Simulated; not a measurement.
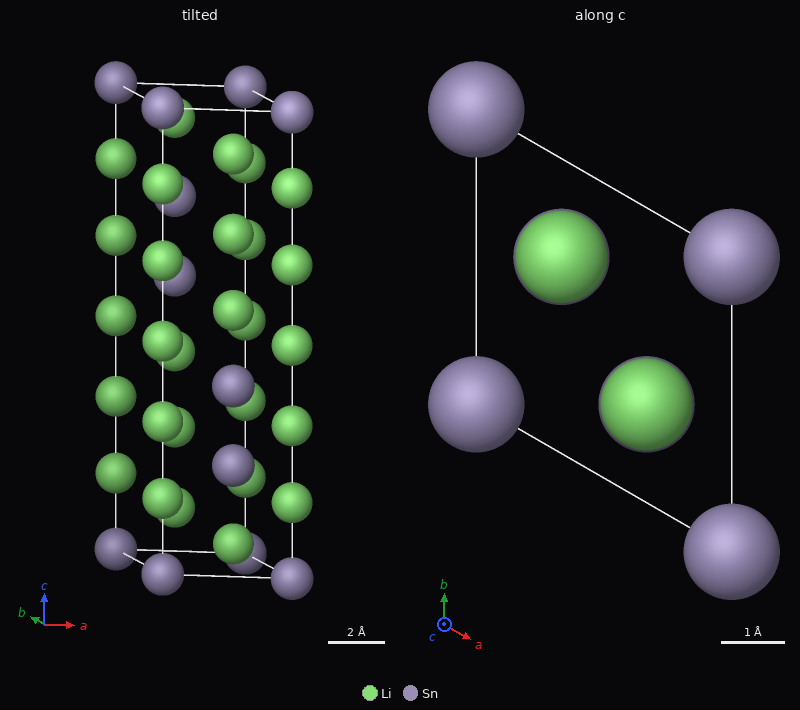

The crystal in a spheres-only representation, seen slightly off an axis and along the c axis. The conventional unit cell is outlined; an atom on or near a face, edge or corner is repeated at each equivalent position.

Formula: Li13Sn5. The space group is P-3m1 (No. 164); the lattice is primitive hexagonal. With Z = 1, the cell contains 13 Li, 5 Sn.

The structure was taken from a structure listed in the Materials Project. The picture shows the end point of a geometry optimisation with the program, DFT PBE, scalar-relativistic, plane waves, PAW.

Time and hardware: the PBE cell relaxation behind this (18 atoms in its input) took 5.6 min of wall time on one thread of Arm Neoverse V2, with a peak memory of 0.99 GiB. The host was shared with other jobs. The program was a development build.
